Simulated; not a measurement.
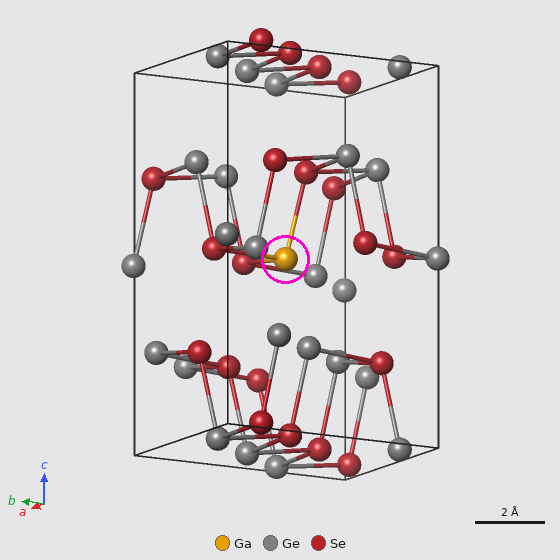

Crystal structure, ball-and-stick style, seen from a general direction. The edges of the supercell are marked. The host is GeSe, in a cell of 32 sites, and the cell is neutral. A ring marks the defect's site.

Question: Identify the point defect.

Answer: Gallium on a germanium site (a substitutional impurity). It is bonded to three Se in a trigonal pyramidal arrangement at about 2.6 Å.

Computational set-up: unnamed code, DFT PBE, scalar-relativistic, plane waves, PAW, wavefunction cutoff 420 eV, k-point mesh 2×2×2, Gaussian smearing of 0.01 eV, collinear spins.

Question: Does a spin moment come with the defect?

Answer: No net moment in this solution.

The atoms were relaxed in the host's cell with the program, DFT PBE, scalar-relativistic, plane waves, PAW.

The PBE relaxation behind this (32 atoms in its input) took 7.3 min (wall time) on 4 threads of Arm Neoverse V1, with a peak memory of 4.4 GiB. The machine was shared, so the time is rough. The program was a development build.
